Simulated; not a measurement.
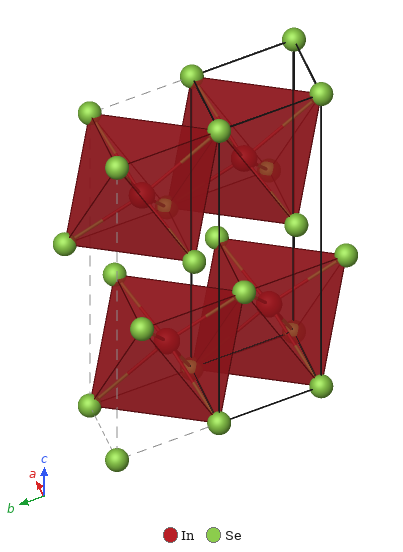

The figure gives a polyhedral picture of the atoms, viewed from a general direction. One conventional unit cell is drawn solid; the view covers 1×2×1 cells. A few atoms beyond the faces are included.

Edges and angles: a = 3.916 Å, b = 3.916 Å, c = 9.185 Å, α = 90.00°, β = 90.00°, γ = 120.00°.

Treated as bonds: In–Se up to 3.31 Å (cut-off distances).

The composition is In2Se3.

> Identify the space group.

P-3m1 (No. 164), with In on 2d, Se on 1a and Se on 2d.

> How many neighbours does In have, and of what kind?

Six Se in a distorted octahedral arrangement at about 2.6 to 2.9 Å.

> What is the dimensionality of the bonded network?

The bonds build In2Se3 layers parallel to (001).

> What shapes are drawn, and how do they link up?

The polyhedra are InSe6 octahedra; they share corners and edges.

The structure comes from a structure listed in the Materials Project. A relaxation with the program, DFT LDA, scalar-relativistic, plane waves, PAW gave the geometry drawn.

The LDA cell relaxation behind this (5 atoms in its input) took 3.4 min (wall time) on 4 threads of Intel Xeon at 2.5 GHz (Skylake/Cascade Lake), with a peak memory of 1.3 GiB. The host was shared, and the program was a development build.
